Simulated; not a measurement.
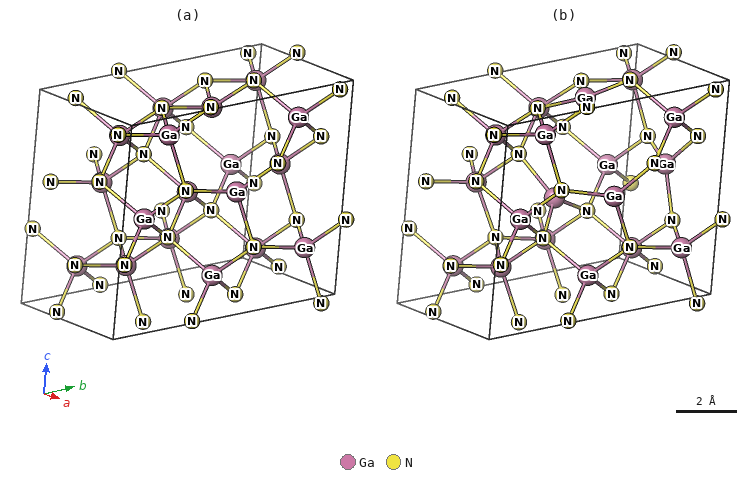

The structure of a defect cell of composition Ga$_{18}$N$_{17}$ (cell charge +3) before (left) and after (right) a relaxation, at one scale.

The picture is a ball-and-stick view of the cell of the calculation (origin shifted), seen slightly off an axis.

Method: DFT PBE, scalar-relativistic, plane waves, PAW. Settings: plane-wave cutoff 420 eV; k-point mesh 2 × 2 × 2; occupations gaussian; smearing width 0.02 eV; mesh shifted by (0.5, 0.5, 0.5); collinear spin; atoms relaxed in a fixed cell; force threshold 0.03 eV/Å; at most 40 steps.

### Summarise the run.

A Ga atom moves most: 0.42 Å along [−1 −1 −1]. Largest moves by element: Ga 0.42 Å, N 0.04 Å. The lattice vectors keep their values. Near-neighbour distances that change, for instance: Ga–N 1.967 → 1.890 Å, Ga–N 1.945 → 1.894 Å, Ga–N 1.979 → 2.008 Å, Ga–N 1.977 → 1.963 Å. Among the angles between lasting bonds that change: Ga–N–Ga 108.0° → 96.9°, Ga–N–Ga 108.6° → 99.1°, Ga–N–Ga 110.5° → 119.3°. After 7 accepted moves (8 points after the start) the energy has fallen by 1.554 eV per cell of the calculation. Largest force component: 1.3 eV/Å at the start, 0.0045 eV/Å at the end. 1 step only repeated the SCF at the same geometry. The program noted that the starting moments weren't kept.

Limits of the set-up: the periodic images lie only 7.7 Å apart, so the values are limited by the cell's size; the cell is charged, on a uniform background, and energies carry no finite-size correction.

Run time: the PBE relaxation behind this (35 atoms in its input) took 3 min of wall time on 8 threads of Arm Neoverse V2, with a peak memory of 3.1 GiB. Command: `dft run input.yaml --threads 8 --pin off --max-ram 16384MiB --backend cpu --events-out ev --progress --plain --runs-dir out`. The host was shared with other jobs. The program was a development build.
